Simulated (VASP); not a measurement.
```xyz
5
Lattice="4.1893 0.0000 0.0000 0.0000 4.1893 0.0000 0.0000 0.0000 4.1893" Properties=species:S:1:pos:R:3 pbc="T T T"
Mn    0.0000    0.0000    0.0000
K     2.0947    2.0947    2.0947
F     0.0000    0.0000    2.0947
F     0.0000    2.0947    0.0000
F     2.0947    0.0000    0.0000
```

Space group Pm-3m; spin-polarised.

These are results of Kohn-Sham DFT of a periodic cell, PBEsol, VASP PAW PBE potentials, recommended (VASP 6.6.1), not measurements.

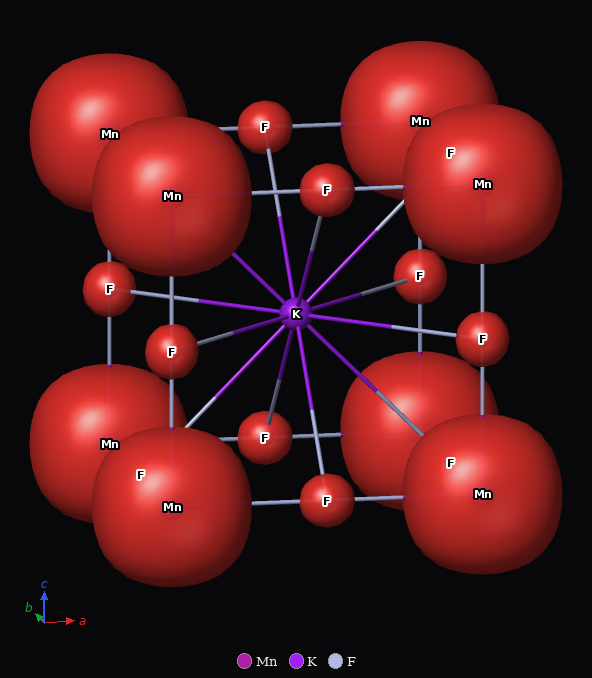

KMnF3. Isosurfaces of the spin density (up minus down) at +0.1 (red) and −0.1 e/Å³ (blue), seen slightly off an axis. Sticks mark near contacts.

Core electrons are frozen (PAW), and the valence fields are smoothed inside the atomic spheres.

Describe the spin distribution.

Answer. The spin density sits on Mn: +4.6 μB in one cell of 5 atoms, with smaller moments on other sites: F (up to +0.07 μB): parallel moments, as they must be, since the calculation's own cell holds one magnetic site. The cell of the calculation (5 atoms) carries 5.0 μB of net spin moment. Only one sign reaches the isovalue.

Time and hardware: the PBEsol single point behind this (5 atoms in its input) needed 28 s of wall time on 2 MPI ranks of AMD EPYC 9R45 (Zen 5). Launch command: `mpirun -np 2 vasp_std > vasp.out`. The host was shared, so the time is rough.
